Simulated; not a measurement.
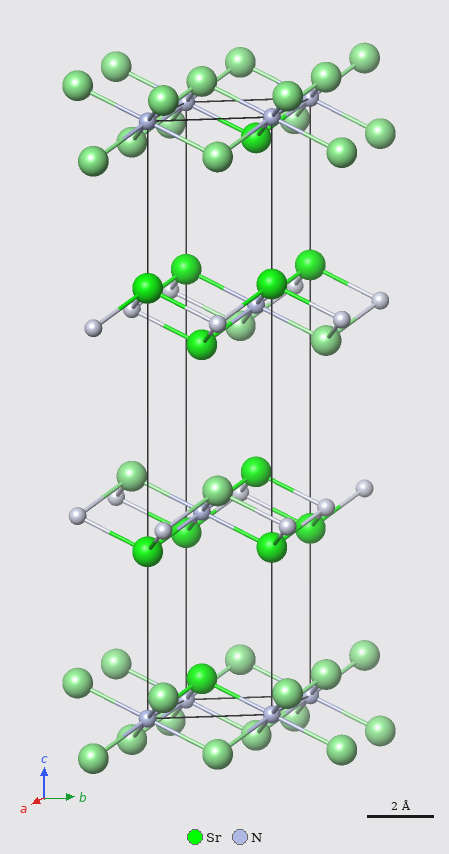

Ball-and-stick model, viewed slightly off an axis. The wireframe shows the conventional unit cell. Atoms just outside the outline that bond to atoms inside are added, in fainter colours.

Sticks mark N–Sr up to 3.11 Å (cut-off distances).

Determine the stoichiometry.

Answer. Sr₂N. The cell holds 6 Sr, 3 N, counting shared atoms by their share.

What lattice type does the structure have?

Answer. Rhombohedral (trigonal R) lattice; the crystal system is trigonal.

Space group?

Answer. R-3m (No. 166), with Sr on 6c and N on 3a.

Which atoms are bonded to Sr?

Answer. Each Sr has three N in a trigonal pyramidal arrangement at about 2.5 Å.

Which atoms are bonded to N?

Answer. Each N has six Sr at about 2.5 Å.

Does the bonding give isolated units, chains, sheets or a framework?

Answer. The contacts within bonding distance build Sr2N layers parallel to (001).

The model was built from a structure as deposited in the Crystallography Open Database. The cell was then strained or its atoms displaced on purpose. A calculation with the program used it as input.

At this level of theory the cell isn't at rest (compressed, at 8 GPa and forces up to 2.9 eV/Å), so its distances can differ from those at equilibrium, the more so the softer the solid.

Run time: the PBEsol single point behind this (3 atoms in its input) took 66 s on one thread (processor not recorded). Launch command: `dft run input.yaml --threads 1 --pin off --max-ram 1331MiB --backend cpu --events-out ev --progress --plain --runs-dir out`. The program was a development build.
